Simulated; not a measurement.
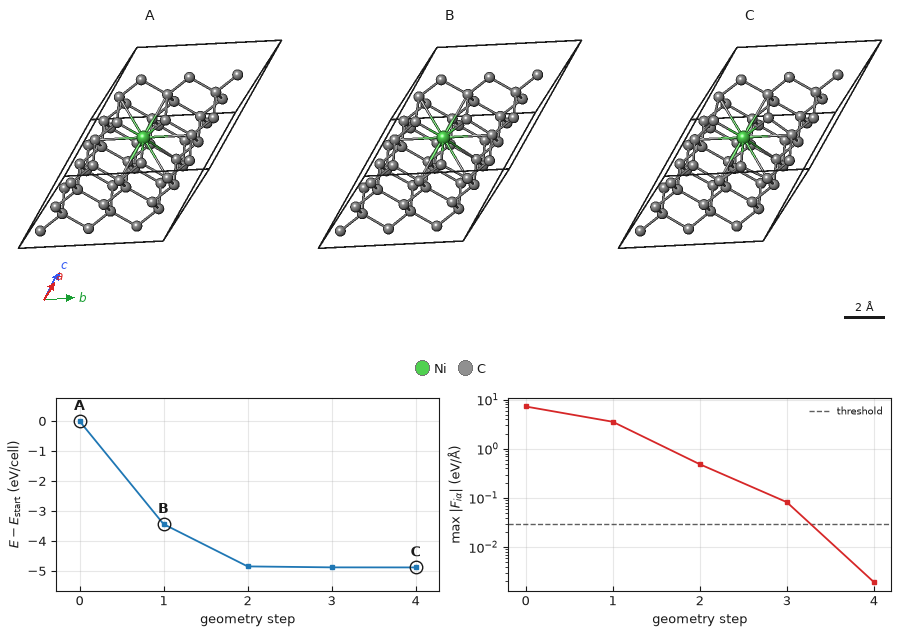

Frames of a relaxation of a defect cell of composition NiC53 (cell charge −2), marked on the history of the run. A ball-and-stick model of the cell of the calculation (origin shifted), seen from a free direction.

All numbers below come from an electronic-structure code, DFT, PBE, plane-wave PAW, default files, scalar-relativistic. Settings: plane-wave cutoff 420 eV; k-point mesh 3 × 3 × 3; occupations fermi dirac; smearing width 0.01 eV; collinear spin; atoms relaxed in a fixed cell; force threshold 0.03 eV/Å; at most 40 steps.

What happens along the run?

Answer. The largest moves, 0.21 Å, are those of C atoms. Ni stays in place. The cell doesn't change. Some distances before and after: C–Ni 1.544 → 1.752 Å, C–C 1.544 → 1.483 Å, C–C 1.544 → 1.515 Å, C–Ni 2.522 → 2.534 Å. Bond angles that change, for instance: Ni–C–C 109.5° → 102.8°, C–C–C 109.5° → 103.6°, C–C–C 109.5° → 115.2°. Over 4 geometry steps the energy falls by 4.879 eV per cell of the calculation. Largest force component: 7.3 eV/Å at the start, 0.0019 eV/Å at the end. From step 0 to 1: C atoms move most (0.09 Å), energy −3.435 eV per cell of the calculation. From step 1 to 4: C atoms move most (0.11 Å), energy −1.444 eV per cell of the calculation.

Limits of the set-up: the periodic images lie only 7.6 Å apart, so the values are limited by the cell's size; the cell is charged, on a uniform background, and energies carry no finite-size correction.

Time and hardware: the run behind this (54 atoms in its input) took 6.4 min on one thread of Arm Neoverse V1, with a peak memory of 1.1 GiB. Command: `dft run input.yaml --threads 1 --pin off --max-ram 3072MiB --backend cpu --events-out ev --progress --plain --runs-dir out`. The host was shared with other jobs. The program was a development build.
